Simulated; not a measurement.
BW₂: several calculations on one system

Part 1: Relaxation

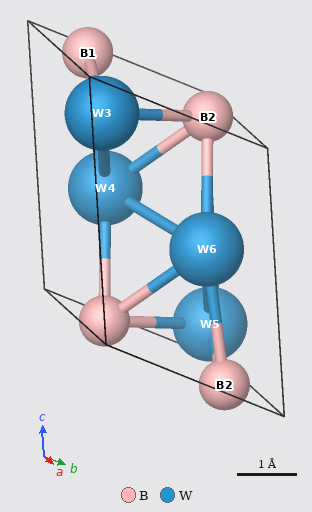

This is the input geometry for a relaxation of a crystal of BW₂ (built on the BW2-type type). The picture is a ball-and-stick view of the cell of the calculation, seen slightly off an axis.

Theory: DFT r2SCAN, scalar-relativistic, plane waves, PAW.

The input:
```yaml
crystal:
  lattice:
    - [-2.7866638438, 2.7866638438, 2.4014864426]
    - [2.7866638438, -2.7866638438, 2.4014864426]
    - [2.7866638438, 2.7866638438, -2.4014864426]
  atoms:
    - { symbol: B, position: [0.25, 0.25, 0.0] }
    - { symbol: B, position: [0.75, 0.75, 0.0] }
    - { symbol: W, position: [0.6699932031, 0.1699932031, 0.8399864061] }
    - { symbol: W, position: [0.1699932031, 0.3300067969, 0.5] }
    - { symbol: W, position: [0.3300067969, 0.8300067969, 0.1600135939] }
    - { symbol: W, position: [0.8300067969, 0.6699932031, 0.5] }
basis:
  ecutwfc: 500
  ecutrho_ratio: 4
kpoints:
  mp_grid: { grid: [8, 8, 8] }
hamiltonian:
  xc: r2scan
scf:
  occupations: { method: gaussian, width: 0.05 }
output:
  forces: true
  stress: true
  eigenvalues: true
relax:
  f_tol: 0.02
  max_steps: 40
  cell: { stress_tol: 0.2, fix: [volume] }
```

Launched with:
```bash
dft run input.yaml --threads 4 --pin off --max-ram 7168MiB --backend cpu --events-out ev --progress --plain --runs-dir out
```

What does the optimiser find from here?

Answer. No atom moves by more than 0.005 Å relative to the cell. The drawn cell changes at constant volume: a = b = c 4.615 → 4.618 Å (+0.1 %), α 105.7° → 105.5°, β 105.7° → 105.5°, γ 117.3° → 117.8°. Some distances before and after: W3–W5 2.713 → 2.699 Å, W3–W5 (another image) 2.680 → 2.693 Å, W3–W4 2.926 → 2.934 Å, W3–W4 (another image) 3.059 → 3.053 Å. The space group stays I4/mcm (No. 140). The energy falls by 4.3 meV per cell of the calculation in 2 accepted moves (3 points after the start). The largest force component goes from 0.059 to 0.001 eV/Å. The pressure goes from −4.61 to −4.54 GPa. At 1 point the geometry stayed and the basis and grid were re-selected for the new cell (energy shift of less than 0.05 meV per cell of the calculation at most each time). The run took 21 s on 4 threads of Arm Neoverse V2 (shared host), peak memory 0.69 GiB.

Part 2: Relaxation

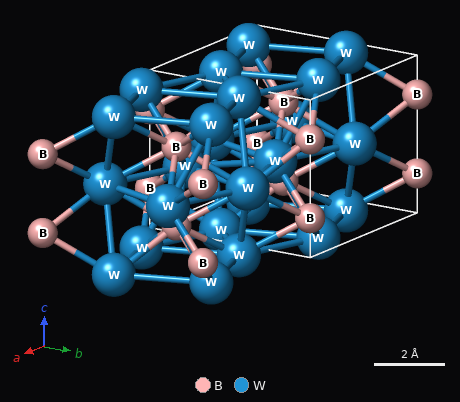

This is the input geometry for a relaxation of a crystal of BW2 (built on the BW2-type type) (coarse preliminary run). A ball-and-stick model of the conventional cell (2 times the calculation's cell), repeated 2 × 1 × 1 with one cell outlined, seen from a free direction. Lengths and directions refer to the drawn axes.

Computed with an electronic-structure code, DFT PBE, scalar-relativistic, plane waves, PAW.

The input:
```yaml
crystal:
  lattice:
    - [-2.7932492374, 2.7932492374, 2.3798804566]
    - [2.7932492374, -2.7932492374, 2.3798804566]
    - [2.7932492374, 2.7932492374, -2.3798804566]
  atoms:
    - { symbol: B, position: [0.25, 0.25, 0.0] }
    - { symbol: B, position: [0.75, 0.75, 0.0] }
    - { symbol: W, position: [0.6692, 0.1692, 0.8384] }
    - { symbol: W, position: [0.1692, 0.3308, 0.5] }
    - { symbol: W, position: [0.3308, 0.8308, 0.1616] }
    - { symbol: W, position: [0.8308, 0.6692, 0.5] }
basis:
  ecutwfc: 420
  ecutrho_ratio: 4
kpoints:
  mp_grid: { grid: [6, 6, 6] }
hamiltonian:
  xc: pbe
scf:
  occupations: { method: gaussian, width: 0.05 }
output:
  forces: true
  stress: true
  eigenvalues: true
relax:
  f_tol: 0.03
  max_steps: 60
  cell: { stress_tol: 0.3 }
```

Command:
```bash
dft run input.yaml --threads 4 --pin off --max-ram 7168MiB --backend cpu --events-out ev --progress --plain --runs-dir out
```

> What does the optimiser find from here?

The largest moves relative to the cell, 0.006 Å, are those of W3, W4, W5 and W6. W6 goes along [1 −1 0]. B stays in place. The drawn cell changes as follows: a = b 5.586 → 5.573 Å (−0.2 %), c 4.760 → 4.803 Å (+0.9 %); the volume changes by +0.4 %. Among the contacts that change: W3–W4 3.039 → 3.059 Å, W3–W5 2.701 → 2.713 Å, W3–W4 (another image) 2.936 → 2.926 Å, W3–W5 (another image) 2.674 → 2.680 Å. The space group stays I4/mcm (No. 140). The energy falls by 1.1 meV per atom in 1 accepted move (3 points after the start). The largest force component goes from 0.053 to 0.018 eV/Å. The pressure goes from 1.35 to −0.08 GPa. The line search rejected the trial step at point 1 of the run, counted from 0. At 1 point the geometry stayed and the basis and grid were re-selected for the new cell (energy shift of less than 0.05 meV per atom at most each time). The run took 5.7 s on 4 threads of Arm Neoverse V2, on a shared host, peak memory 0.42 GiB.

History of the run:

```json
{"step": "0", "E − E(0), meV/atom": "0.00", "largest force component, eV/Å": "0.0533", "pressure, GPa": "1.35", "volume, Å³/atom": "12.379", "note": ""}
{"step": "1", "E − E(0), meV/atom": "1.06", "largest force component, eV/Å": "0.1144", "pressure, GPa": "-2.83", "volume, Å³/atom": "12.543", "note": "rejected"}
{"step": "2", "E − E(0), meV/atom": "-1.04", "largest force component, eV/Å": "0.0183", "pressure, GPa": "-0.08", "volume, Å³/atom": "12.432", "note": ""}
{"step": "3", "E − E(0), meV/atom": "-1.09", "largest force component, eV/Å": "0.0182", "pressure, GPa": "-0.08", "volume, Å³/atom": "12.432", "note": "same geometry, new basis"}
```

After the run, drawn alike:

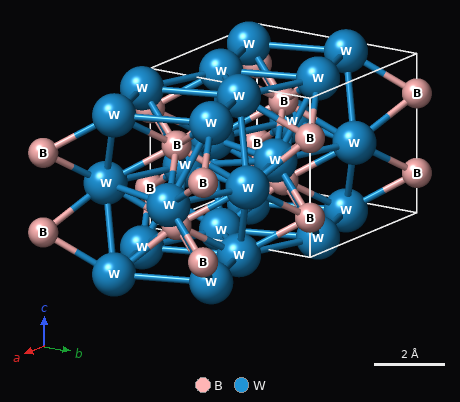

Part 3: A change

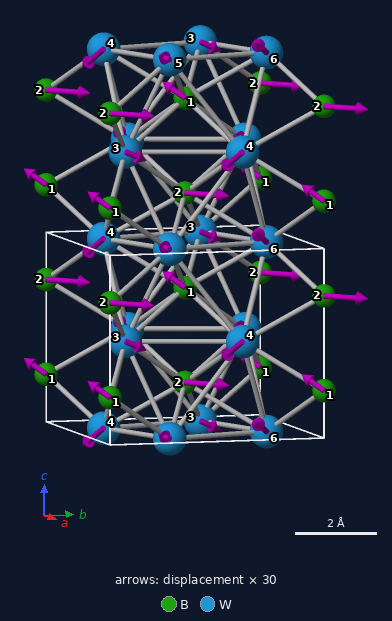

A crystal of BW2 (built on the BW2-type type). The purple arrows show how the atoms are displaced (without the part that the change of the cell carries along), magnified 30 times. Besides, the cell is strained by +1.6 % along [1 1 −3], +0.1 % roughly along [3 1 1], −0.8 % along [1 −3 −1] (volume +0.8 %). A ball-and-stick model of the conventional cell (2 times the calculation's cell), repeated 1 × 1 × 2 with one cell outlined, seen slightly off an axis. Lengths and directions refer to the drawn axes.

All numbers below come from DFT r2SCAN, scalar-relativistic, plane waves, PAW. Settings: plane-wave cutoff 500 eV; k-point mesh 8 × 8 × 8; occupations gaussian; smearing width 0.05 eV; no spin polarisation.

Q: How are the atoms displaced, and what does the calculation give?

A: Atoms are displaced by up to 0.04 Å (root mean square over those that move 0.03 Å) relative to the cell: B2 0.04 Å along [1 1 0], W6 0.04 Å along [2 −1 1]. No relaxation follows. Energy change: +12.9 meV per atom. The pressure goes from 0.0 to −2.0 GPa. The principal stresses (compression positive) are 0.8 GPa along [−1 3 1], −1.4 GPa along [2 0 1], −5.5 GPa along [1 1 −3]. The largest force is 0.94 eV/Å, on W4, along [3 1 3]. The forces mostly point back along the displacements (cosine −0.92). Some distances before and after: W–W 3.039 → 3.018 to 3.115 Å, B–W 2.383 → 2.314 to 2.436 Å, W–W 2.921 → 2.873 to 2.948 Å, W–W 2.685 → 2.666 to 2.715 Å. The space group (tolerance 0.01 Å) goes from I4/mcm (No. 140) to P1 (No. 1).
